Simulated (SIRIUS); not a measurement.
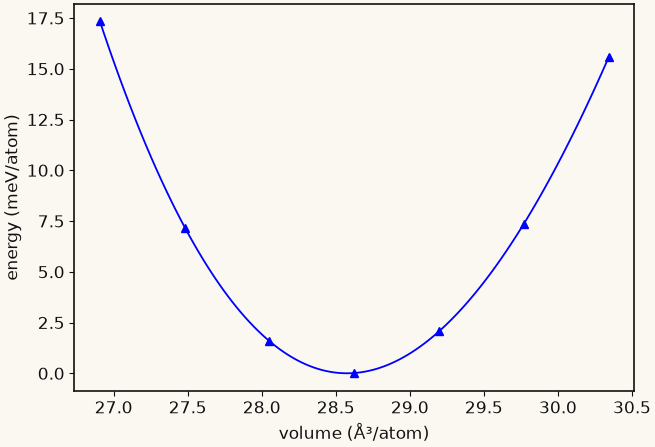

Plotted: energy against volume.

Method: plane-wave DFT, no spin polarisation; energies at scaled volumes of the given cell, shape and fractions fixed, counted from the fit's minimum, third-order Birch-Murnaghan fit (SIRIUS 7.10.0). Level: PBEsol.

### For which of these solids was it computed?
A. Si, P6/mmm (No. 191)
B. NaCl, Fm-3m (No. 225)
C. GaSb, F-43m (No. 216)
D. CsBr, Pm-3m (No. 221)

C, GaSb: energy from 0.03 meV/atom to 17.34 meV/atom, V0 28.58 Å³/atom, B0 51 GPa. The others give: CsBr, energy from 0.01 meV/atom to 23.15 meV/atom, V0 38.11 Å³/atom, B0 15.9 GPa; NaCl, energy from 0.13 meV/atom to 9.34 meV/atom, V0 22 Å³/atom, B0 25.8 GPa; Si, energy from 0.09 meV/atom to 24.63 meV/atom, V0 14.73 Å³/atom, B0 116 GPa.

For CsBr, limits of the calculation: the fit and the printed pressures may not fully agree, or the minimum may lie near the end of the range.

For Si, limits of the calculation: the atomic fractions, and in a volume scan the shape, are frozen while scaling, which makes layered, chain and framework solids too stiff.

Run times: 4 timed runs behind this (PBEsol equation of state) took 52 s to 9 min of wall time each, on one thread of Arm Neoverse V1 or Arm Neoverse V2. The hosts were shared with other jobs, which can slow a run.
